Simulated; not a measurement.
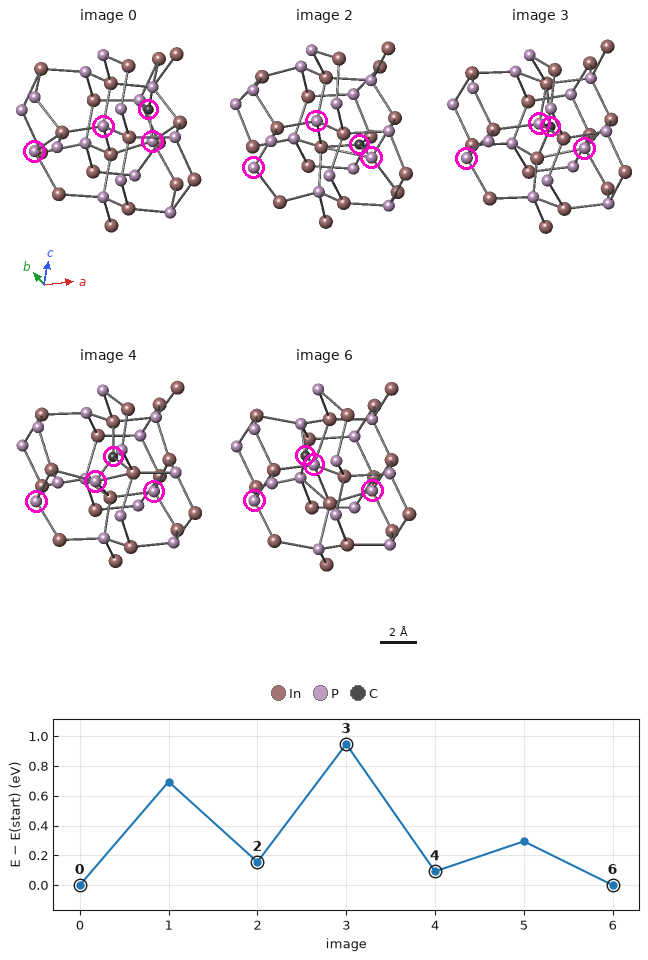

A nudged-elastic-band calculation for a defect cell of composition In₆P₆C (13 atoms in the cell). Images are numbered from 0 (start) to 6 (end). The picture is a ball-and-stick view of the atoms within 5.9 Å of the middle of the path, seen slightly off an axis. The atoms that move most are ringed. Bonds to atoms that aren't drawn are left out.

Computed with DFT PBEsol, scalar-relativistic, plane waves, PAW. Settings: plane-wave cutoff 420 eV; k-point mesh 2 × 2 × 2; Gaussian smearing 0.02 eV; 5 movable images; climbing image.

Read off the barrier and say what moves.

Answer. The path has more than one stage, and so few images may leave a stage unresolved. The C atom travels furthest, 3.41 Å from end to end, along −a, on a path that bends up to 2.58 Å away from the straight line. At the highest image its nearest neighbour (P) is 1.76 Å away, against 1.80 Å at the start, and the surrounding atoms stand up to 0.79 Å off the mean of their end positions. Breaking: 3 C–P (1.80–1.83 → 4.21–4.30 Å). Forming: 3 C–P (4.01–4.10 → 1.80–1.83 Å). The two ends have the same energy, and the highest point, image 3, lies 0.95 eV above the start. The profile has 3 maxima (images 1, 3, 5) with a dip at image 2, 4 (+0.16 eV, +0.09 eV), so the process runs in steps. The band converged in 63 iterations. The largest component of the band force went from 0.95 to 0.028 eV/Å. The climbing image converged on the top of the path. Its curvatures weren't checked.

Limits of the set-up: the periodic images lie only 6.8 Å apart, so the values are limited by the cell's size.

Timing: the PBEsol path search behind this (13 atoms in its input) needed 6.8 min on 4 threads of AMD EPYC 9R45 (Zen 5), with a peak memory of 1.7 GiB. Launch command: `dft run input.yaml --threads 4 --pin off --max-ram 10240MiB --backend cpu --events-out ev --progress --plain --runs-dir out`. The host was shared, so the time is rough. The program was a development build.
